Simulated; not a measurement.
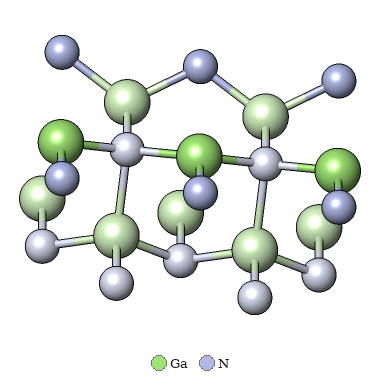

The system is C on a GaN(100) slab cut from the P6_3mc phase, its upper half relaxed before the scan (16 atoms of substrate and one adsorbate in a 2 × 1 cell); the picture shows it without the atoms that are moved over the map. C is moved over the surface cell; relaxed at each place: the height of the adsorbate's atoms; substrate rigid; the origin of the map has the adsorbate above N15. Places are given modulo a cell vector. The map is drawn in real space over the plane of the surface. The scan uses a 6 × 6 grid; 24 points were computed and 12 follow by symmetry. Places are given in fractions of the 1 × 1 surface cell. Energies: eV, counted from the lowest grid point. Energies and slopes of some neighbouring points disagree (a jump in structure or state, or too coarse a mesh). The magnetic moment jumps between some neighbouring points. The calculation used DFT PBE, scalar-relativistic, plane waves, PAW. Settings: cutoff 420 eV, k-mesh 4×5×1, gaussian smearing 0.05 eV, spin-polarised.

Range: position of C17 along the first surface vector from 0.000 to 0.833; position of C17 along the second surface vector from 0.000 to 0.833.

> What will the energy surface look like?

The lowest grid point is at the top site over a surface N atom, (0/6, 0/6) of the cell vectors. The highest grid point, (3/6, 5/6) of the cell vectors [nearest 1 Ga at 2.30 Å], lies 2.16 eV above the lowest. At the lowest point the adsorbate has 1 N at 1.38 Å as nearest neighbours, at the highest 1 Ga at 2.30 Å. Its relaxed height above the top atom is 1.38 Å at the lowest and 1.53 Å at the highest point.

```csv
"second ↓, first →",0/6,1/6,2/6,3/6,4/6,5/6
5/6,0.04,0.32,1.42,2.16,1.42,0.32
4/6,1.19,1.48,1.69,1.94,1.69,1.48
3/6,1.82,1.84,1.45,0.76,1.45,1.84
2/6,1.54,1.62,1.84,1.72,1.84,1.62
1/6,0.20,0.47,1.20,2.03,1.20,0.47
0/6,0.00,0.21,1.06,1.87,1.06,0.21
```

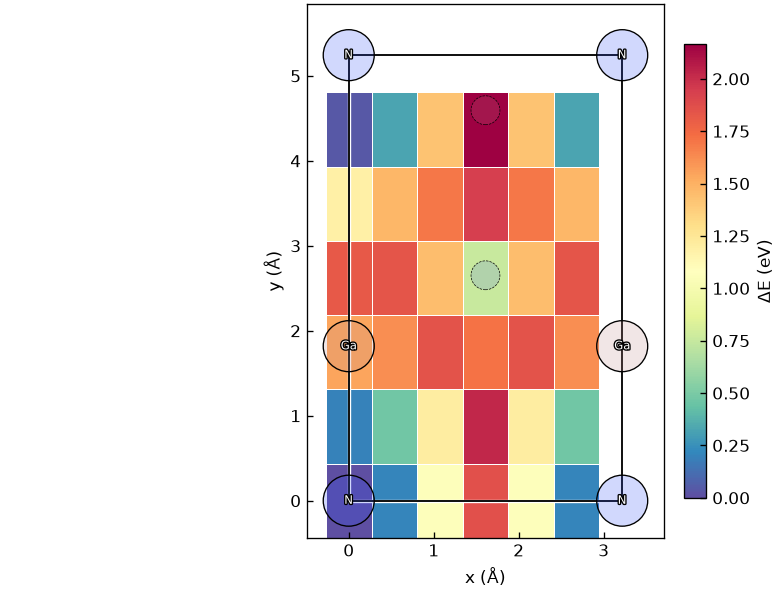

Drawn: one coloured cell a grid point, labelled circles for the atoms of the top layer and small ones for the second layer, the outline of one cell of the plane.

The whole map (24 points run) took 64 min on 4 threads of Arm Neoverse V2 (shared host).

PAW datasets: the set soft_1.
